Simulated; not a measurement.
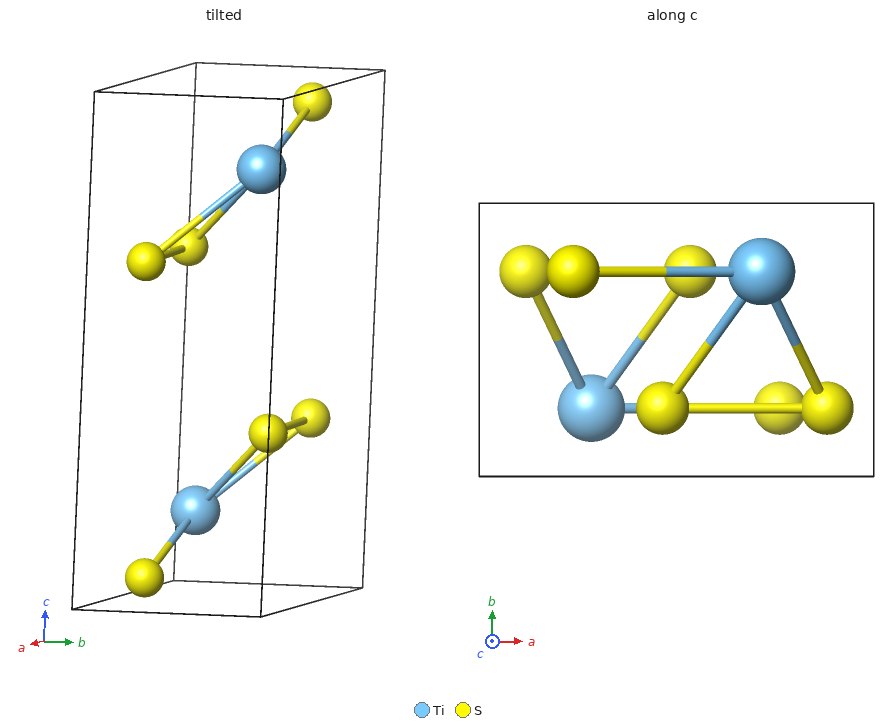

The structure above is drawn in ball-and-stick style and viewed slightly off an axis and along the c axis. The lines enclose the conventional unit cell; boundary atoms appear with their images.

Bond cut-offs: S–S up to 2.44 Å, S–Ti up to 3.11 Å (cut-off distances).

**Formula?**

TiS3. The cell holds 2 Ti, 6 S, counting shared atoms by their share.

**What lattice type does the structure have?**

Primitive monoclinic.

**Name the space group.**

P2_1/m (No. 11), with Ti on 2e, S on 2e, S on 2e and S on 2e.

**In how many dimensions do the bonds extend?**

The contacts within bonding distance build TiS3 layers parallel to (001).

It goes back to a measured structure from the Crystallography Open Database. Earlier steps of the study may have refined or changed the cell and positions. It was set up as input for a calculation with the program.

Timing: the HSE06 single point behind this (8 atoms in its input) was stopped at its time limit after 28 min of wall time on 2 threads (processor not recorded). The program was a development build.
